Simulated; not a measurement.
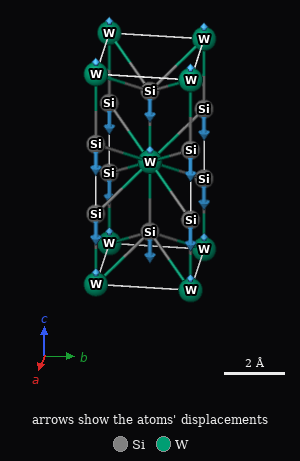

One vibrational mode of crystalline Si2W at the zone centre. The blue arrows give the relative displacements of the atoms. Style: ball-and-stick. Shown: the conventional cell (2 times the calculation's cell), from a free direction. Lengths and directions refer to the drawn axes.

Computed with DFT PBE, scalar-relativistic, plane waves, PAW. (plane-wave cutoff 420 eV; k-point mesh 20 × 20 × 20; occupations fermi dirac; smearing width 0.15 eV; no spin polarisation)

The frequencies depend somewhat on the k-mesh and the smearing.

Give the symmetry, activity and frequency of this mode.

Answer. This is the A₂u mode at 8.86 THz, optical level 2 of 4, counted from below, infrared-active by symmetry. The Si sublattice moves against the W sublattice, along c; it stretches short Si–W bonds (2.63 Å); the kinetic energy is shared as Si 77 %, W 23 %. In this calculation the crystal has no gap, so free carriers would screen its infrared response.

The PBE phonon run behind this took 4.1 min (wall time) on one thread of AMD EPYC 9R45 (Zen 5), with a peak memory of 1.9 GiB. The host was shared, so the time is rough. The program was a development build.
